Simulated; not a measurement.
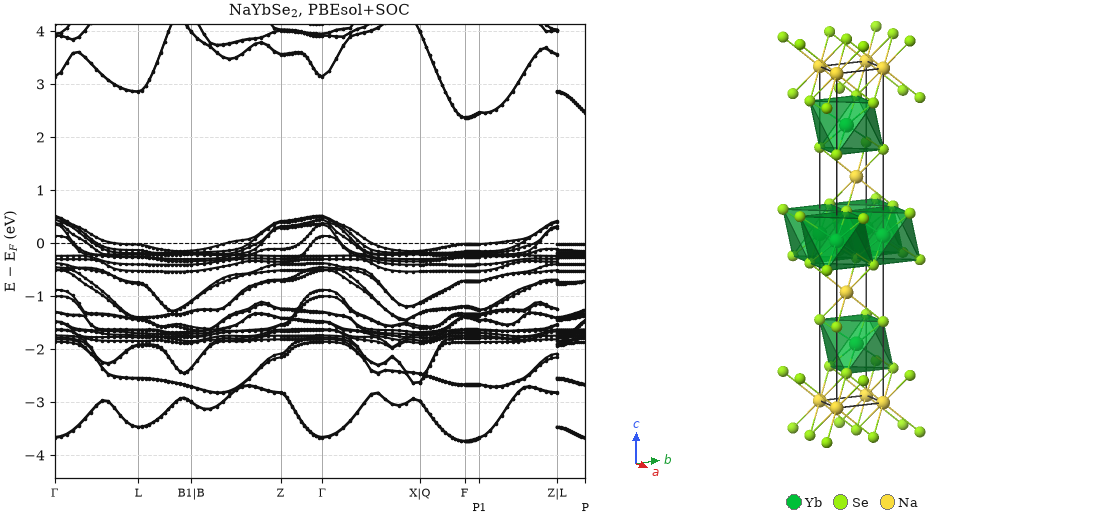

Band structure, beside the structure. Energies are counted from the Fermi level.

System: NaYbSe₂, space group R-3m, 4 atoms in the primitive cell.

```xyz
4
Lattice="2.0284 1.1711 6.9240 -2.0284 1.1711 6.9240 0.0000 -2.3422 6.9240" Properties=species:S:1:pos:R:3 pbc="T T T"
Yb    0.0000    0.0000   10.3860
Se    0.0000    0.0000   15.7373
Se    0.0000    0.0000    5.0347
Na    0.0000    0.0000    0.0000
```

Level of theory: PBEsol, built-in PAW, non-collinear spin, ferromagnetic start, spin-orbit coupling, 6×6×6 k mesh, 420 eV cutoff, Fermi-Dirac smearing of 0.05 eV.

Is there a gap at the Fermi level?

A metal: 6 spinor bands cross the Fermi level along this path.

By band count a gap could open at this filling. What closes it?

The last band that the electron count would fill rises to 0.49 eV above the Fermi level at Γ, leaving holes there, and the next band dips to 0.15 eV below it between L and B1, holding electrons: an overlap of 0.65 eV.

Which levels at Γ lie nearest to the Fermi level?

At Γ the nearest levels lie 0.24 eV below and 0.14 eV above the Fermi level.

Without U or exact exchange the open f shell lies at the Fermi level, which spoils levels, moments and volumes. The magnetic state is the one that this start led to; another may lie lower. The run is magnetic, so time reversal doesn't pair the spinor levels. The PAW data sets were made with another functional. The k mesh is thin for a metal, so its Fermi level is uncertain. In reduced coordinates of the cell that was run, L is (0.5, 0, 0), B1 is (0.5, 0.186, −0.186), B is (0.814, 0.5, 0.186), Z is (0.5, 0.5, 0.5), X is (0.343, 0, −0.343), Q is (0.657, 0.343, 0), F is (0.5, 0.5, 0), P1 is (0.657, 0.657, 0.186) and P is (0.814, 0.343, 0.343).

Cost: the PBEsol band structure with spin-orbit coupling behind this (4 atoms in its input) took 2.5 min of wall time on 2 threads of Intel Xeon Platinum 8488C (Sapphire Rapids), with a peak memory of 1.3 GiB. Launch command: `dft run input.yaml --threads 2 --pin off --max-ram 5632MiB --backend cpu --events-out ev --progress --plain --runs-dir out`. The host was shared, so the time is rough. The program was a development build.
